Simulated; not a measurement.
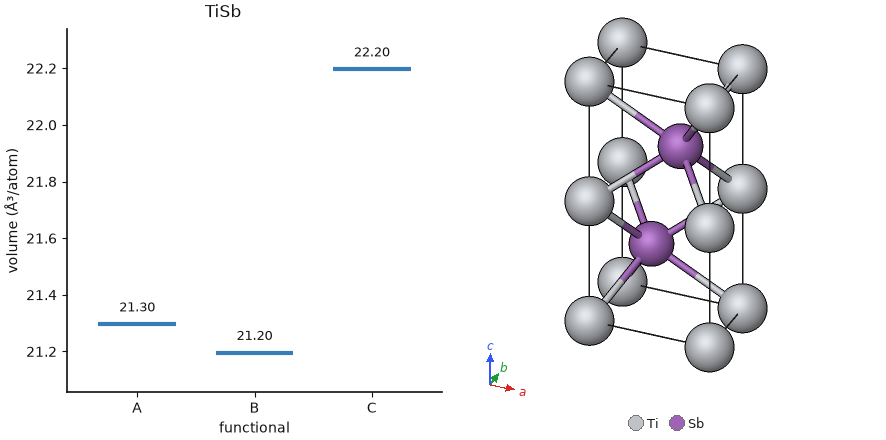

The picture above shows the volume by functional for TiSb, space group P6_3/mmc (No. 194). The labels are replaced by letters. In alphabetical order the cases are: PBE; PBE+D3(BJ); PBEsol. The conventional cell is drawn beside the plot.

The given structure:
```xyz
4
Lattice="4.1033 0.0000 0.0000 -2.0516 3.5536 0.0000 0.0000 0.0000 6.2836" Properties=species:S:1:pos:R:3 pbc="T T T"
Ti    0.0000    0.0000    0.0000
Ti    0.0000    0.0000    3.1418
Sb    0.0000    2.3690    1.5709
Sb    2.0516    1.1845    4.7127
```

How it was computed, with an electronic-structure code: volume and cell lengths of one structure relaxed by several density functionals; plane waves with PAW datasets, Γ-centred k mesh. All runs: no spin polarisation.

occupations Gaussian; smearing width 0.1 eV.

The space group named is that of the starting cell.

Question: Which letter stands for which functional?

Answer: A: PBEsol (21.3 Å³/atom); B: PBE+D3(BJ) (21.2 Å³/atom); C: PBE (22.2 Å³/atom).

Wall times with 4 atoms in the input, where recorded: PBE cell relaxation, 40 s; PBE+D3(BJ) cell relaxation, 44 s; PBEsol cell relaxation, 44 s. They ran on one thread of Intel Xeon 6975P-C (Granite Rapids). This isn't a like-for-like benchmark. The hosts were shared, and the program was a development build.
